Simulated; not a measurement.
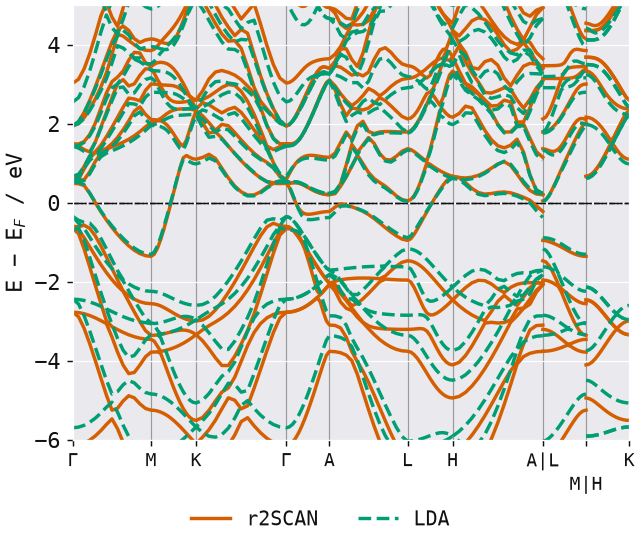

Band structures of YAl2Si2, space group P-3m1, 5 atoms in the cell, by two methods on the same cell. Each is counted from its own Fermi level.

Question: What changes from one method to the other?

Answer: Both give a metal. The 7 bands that come within 1 eV of the Fermi level differ by 0.18 eV on average and by 0.44 eV at most (between M and K).

Settings. r2SCAN: DFT r2SCAN, scalar-relativistic, plane waves, PAW, no spin polarisation, 12×12×6 k mesh, 500 eV cutoff. LDA: DFT LDA, scalar-relativistic, plane waves, PAW, no spin polarisation, 12×12×6 k mesh, 420 eV cutoff.

Run times: of two timed runs behind this, the shorter needed 3.3 min of wall time and the longer 5.7 min, on one thread of Intel Xeon at 2.5 GHz (Skylake/Cascade Lake). Shared hosts; development build.
